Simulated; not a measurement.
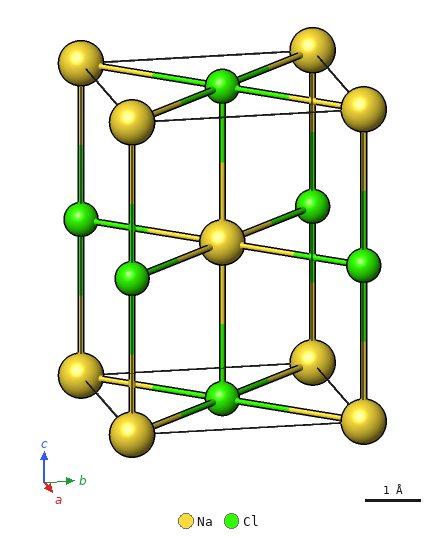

Structure drawing (ball-and-stick), viewed slightly off an axis. The lines enclose the conventional unit cell; boundary atoms appear with their images. Cell: a = 4.325 Å, b = 4.325 Å, c = 5.890 Å, α = 90.00°, β = 90.00°, γ = 90.00°.

Explain the picture.

- Formula: NaCl.
- The symmetry is that of I4/mmm (No. 139), on a body-centred tetragonal lattice.
- In the cell are 2 Na, 2 Cl, which makes 2 formula units.
- The neighbours of Na are six Cl in an octahedral arrangement at about 2.9 to 3.1 Å. Cl is linked to six Na in an octahedral arrangement at about 2.9 to 3.1 Å.
- The bonds build a three-dimensional framework.

The structure was taken from a measured structure from the Crystallography Open Database. The cell was then strained or its atoms displaced on purpose. A calculation with the program used it as input.

The PBE single point behind this (2 atoms in its input) took 3.1 s (wall time) on one thread of Arm Neoverse V1, with a peak memory of 0.31 GiB. The host was shared with other jobs. The program was a development build.
